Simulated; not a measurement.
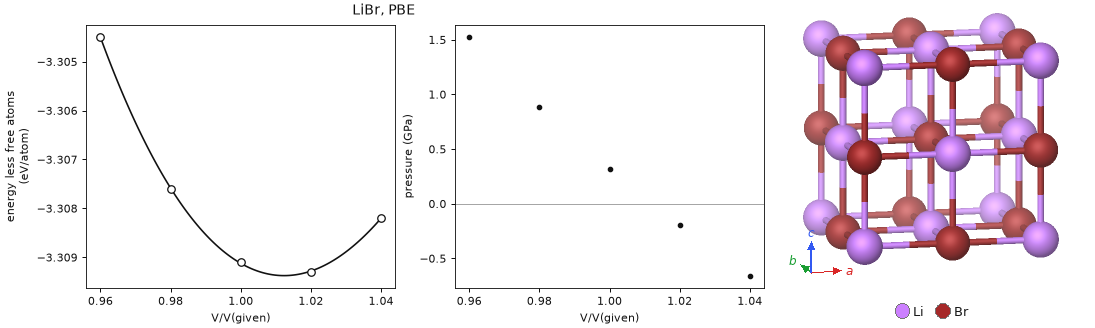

How it was computed, with an electronic-structure code: periodic Kohn-Sham DFT of a crystal at fixed atoms, scaled to the stated factor times the given cell; pressure positive in compression, energy less spherical unpolarised free atoms. Level: PBE.

| setting | value |
| --- | --- |
| method | all-electron LAPW |
| relativity | scalar |
| k mesh | 8×8×8 |
| occupations | Fermi–Dirac |
| smearing width | 0.03 eV |
| basis error target | 1 (meV/atom) |
| nucleus | Gaussian |

Cell as given: a = 3.881 Å, b = 3.881 Å, c = 3.881 Å, α = 60.00°, β = 60.00°, γ = 60.00°; 2 atoms.

Figure. Energy less free atoms and pressure against V/V(given) for LiBr, space group Fm-3m (No. 225). The conventional cell is drawn beside the plot.

V(given) is 20.67 Å³/atom.

A third-order Birch–Murnaghan fit gives V0 = 20.93 Å³/atom, B0 = 25.3 GPa and B′ = 4.5. The energy less free atoms is −3.3045 eV/atom at V/V(given) 0.96 and −3.3082 eV/atom at 1.04; the lowest computed point is at V/V(given) 1.02 (−3.3093 eV/atom). The pressure falls from 1.523 GPa at V/V(given) 0.96 to −0.658 GPa at 1.04, and changes sign near 1.01.

Timing: 5 timed runs behind this (inputs of 2 atoms) took 3.2 to 6.5 s of wall time each (median 3.4 s), on one thread (processor not recorded). Launch command: `dft run input.yaml --threads 1 --pin off --max-ram 2048MiB --backend cpu --events-out ev --progress --plain --runs-dir out`. The program was a development build.
